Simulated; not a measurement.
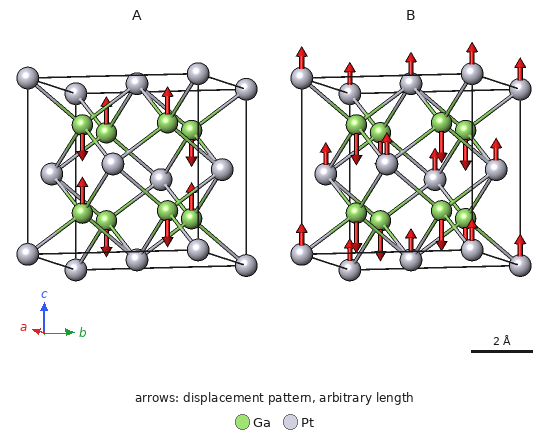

Modes of a crystal of Ga2Pt at 0.98 times its rest volume, space group Fm-3m (No. 225), at the zone centre (one member of each degenerate set). Displacements are drawn as red arrows; their common scale and sign are arbitrary. A ball-and-stick model of the conventional cell (4 times the calculation's cell), seen from a free direction. Lengths and directions refer to the drawn axes.

These are results of DFT PBEsol, scalar-relativistic, plane waves, PAW, not measurements.

The frequencies depend somewhat on the k-mesh and the smearing.

Which are infrared-active and which Raman-active?

Answer. A is T₂g, Raman-active by symmetry (177 cm⁻¹). B is T₁u, infrared-active by symmetry (175 cm⁻¹). The crystal has a centre of inversion, so no mode is both. In a metal the free carriers screen the infrared response.

The PBEsol phonon run behind this took 63 s of wall time on one thread of Arm Neoverse V2, with a peak memory of 0.93 GiB. The host was shared with other jobs. The program was a development build.
